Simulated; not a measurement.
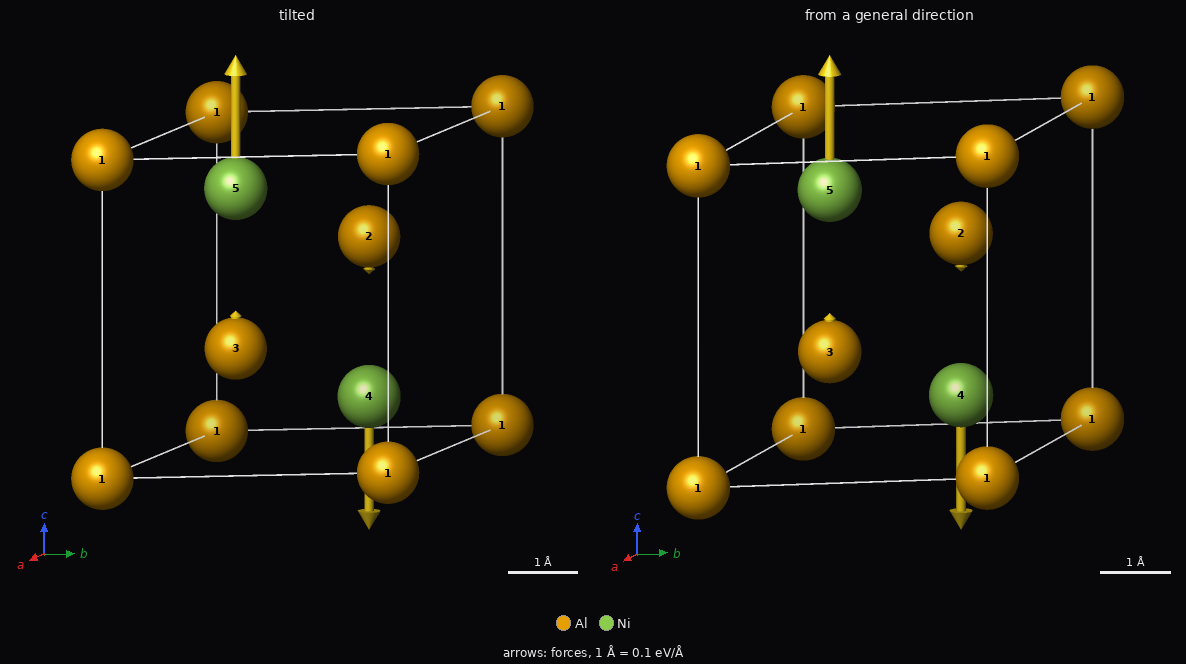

This spheres-only model is shown slightly off an axis and from a general direction. The lines enclose the simulation cell; boundary atoms appear with their images. The arrows are the computed forces on the atoms.

System: Al₃Ni₂. Setup: DFT PBEsol, scalar-relativistic, plane waves, PAW; plane-wave cutoff 420 eV, a 12×12×10 grid in reciprocal space, Gaussian smearing of 0.15 eV, no spin polarisation (a spin-restricted run, not always the ground state).

Q: Is the structure at a minimum of the energy?

A: No. The atoms still feel forces of up to about 0.16 eV/Å, above a usual threshold of 0.01 to 0.03 eV/Å.

Q: Which atom has the biggest force on it?

A: Ni4 and Ni5, about 0.16 eV/Å.

The starting point was a structure listed in the Materials Project. The cell was then strained or its atoms displaced on purpose. It was run through an electronic-structure code as a DFT input.

The PBEsol single point behind this (5 atoms in its input) took 8.9 s of wall time on 2 threads of Intel Xeon Platinum 8375C (Ice Lake), with a peak memory of 0.56 GiB. The host was shared, so the time is rough. The program was a development build.
